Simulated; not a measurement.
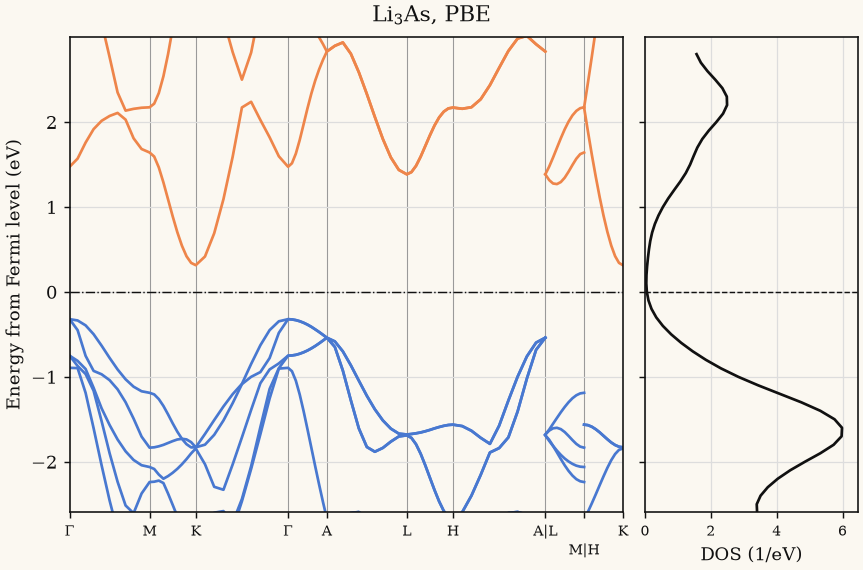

Band structure and density of states. Energies are counted from the Fermi level. The DOS curve is built from the levels of the k mesh with Gaussians 0.55 eV wide, which also blur the band edges; ripples of that width can come from the mesh.

System: Li₃As, space group P6_3/mmc (No. 194), 8 atoms in the cell, relaxed with r2SCAN; a = 4.352 Å, c = 7.773 Å (hexagonal axes).

Level of theory: PBE, built-in PAW set, no spin polarisation, no spin-orbit coupling, 12×12×4 k mesh, 420 eV cutoff, Fermi-Dirac smearing of 0.02 eV.

> Is there a gap? Give its size, its kind and where the band edges lie.

A semiconductor. The gap along this path is 0.64 eV and indirect, from the valence-band top at Γ to the conduction-band bottom at K; the smallest direct gap is 1.79 eV, at Γ.

> Where is the tallest peak of the filled states in the window?

Within the window shown, the tallest peak of the filled states lies 1.3 eV under the valence-band top, at about 6 states per eV and cell.

Spin-orbit coupling is left out, which matters for As. LDA, GGA and most meta-GGA functionals understate gaps. The cell comes from a database of computed structures, and whether it is the stable form of this composition wasn't checked.

The PBE band structure behind this (8 atoms in its input) needed 14 s of wall time on 2 threads of AMD EPYC 7R13 (Zen 3). Launch command: `dft run input.yaml --threads 2 --pin off --max-ram 29491MiB --backend cpu --events-out ev --progress --plain --runs-dir out`. The host was shared, so the time is rough. The program was a development build.
